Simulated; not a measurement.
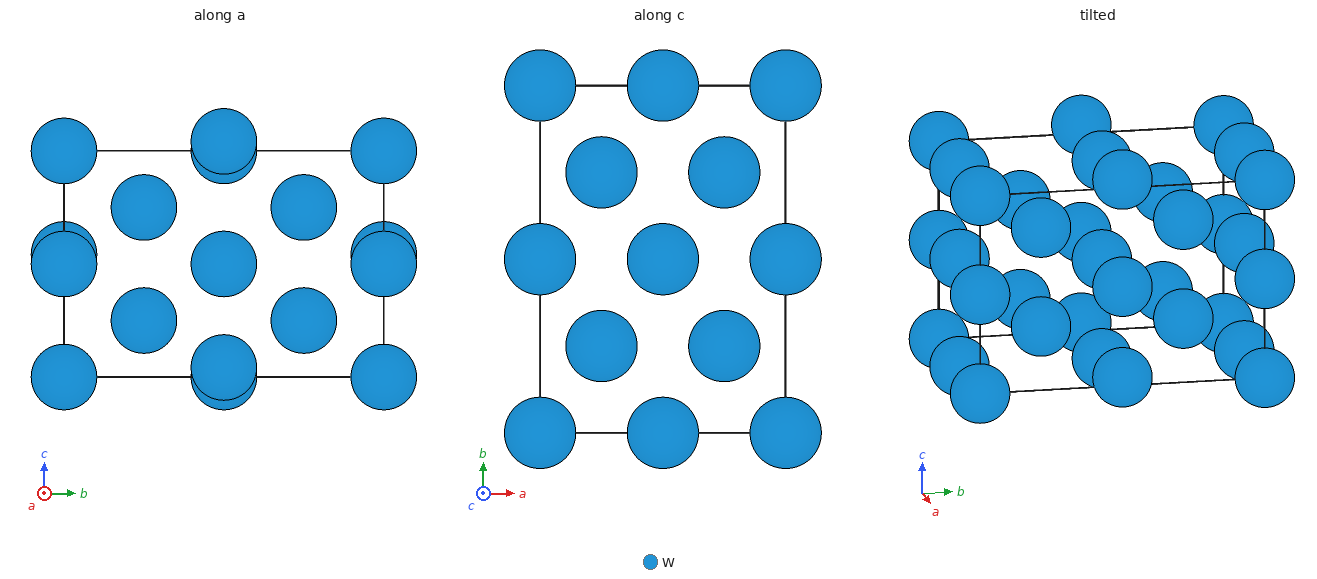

Crystal structure, spheres-only style, seen along the a axis, along the c axis and slightly off an axis. The parallelepiped is the conventional unit cell.

Unit-cell dimensions: a = 5.681 Å, b = 8.034 Å, c = 5.681 Å, α = 90.00°, β = 90.00°, γ = 90.00°.

### What is the number of atoms per cell?

16 (tungsten), counting shared atoms by their share.

### What lattice type does the structure have?

Body-centred orthorhombic.

### Which space group does it belong to?

Imm2 (No. 44), with W on 2b, W on 2b, W on 8e, W on 2a and W on 2a.

The initial geometry was a structure as deposited in the Crystallography Open Database. The cell was then strained or its atoms displaced on purpose. It was run through an electronic-structure code as a DFT input.

At this level of theory the run's own cell isn't at rest (force components up to 1.6 eV/Å), so its distances can differ from those at equilibrium, the more so the softer the solid.

Cost: the r2SCAN single point behind this (8 atoms in its input) needed 4.6 min (wall time) on one thread of Intel Xeon 6975P-C (Granite Rapids), with a peak memory of 2.5 GiB. The host was shared, and the program was a development build.
